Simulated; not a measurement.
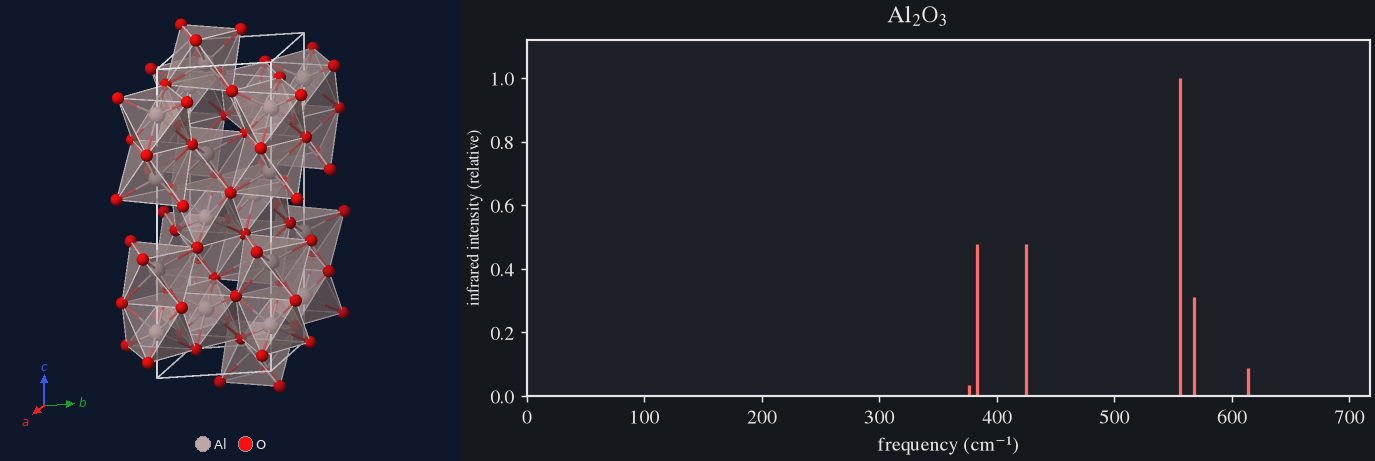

The picture above shows the infrared spectrum of the zone-centre phonons for Al₂O₃, space group R-3c (No. 167). The spectrum is scaled to its strongest line. These are zero-field (TO) frequencies; inactive modes don't show. The conventional cell is drawn beside the plot.

Starting cell:
```xyz
10
Lattice="2.3869 1.3781 4.3382 -2.3869 1.3781 4.3382 0.0000 -2.7562 4.3382" Properties=species:S:1:pos:R:3 pbc="T T T"
Al    0.0000    0.0000    4.5822
Al    0.0000    0.0000    1.9251
Al    0.0000    0.0000    8.4324
Al    0.0000    0.0000   11.0895
O    -0.9268    1.3781    7.5919
O    -0.7301   -1.4917    7.5919
O     1.6568    0.1136    7.5919
O     0.9268   -1.3781    5.4228
O     0.7301    1.4917    5.4228
O    -1.6568   -0.1136    5.4228
```

Calculation: infrared-active and silent optical phonons at the zone centre of an insulator with atoms at rest in the given cell, intensity summed over the level, zero macroscopic field, imaginary frequencies are negative; PAW. Level: PBEsol, no spin polarisation.

```tsv
setting	value
wave cutoff	420 eV
k mesh	6×6×6
occupations	fixed
pressure	0 GPa
```

### Which are the strongest infrared lines?

The strongest infrared line is at 556.4 cm⁻¹, followed by 383.4 (48 % of it), 425.0 (48 % of it) and 567.5 (31 % of it).

Cost: the PBEsol phonon run behind this took 2.2 min of wall time on 2 threads of Intel Xeon Platinum 8488C (Sapphire Rapids), with a peak memory of 1.5 GiB. Command: `dft run input.yaml --threads 2 --pin off --max-ram 7168MiB --backend cpu --events-out ev --progress --plain --runs-dir out`. The host was shared, and the program was a development build.
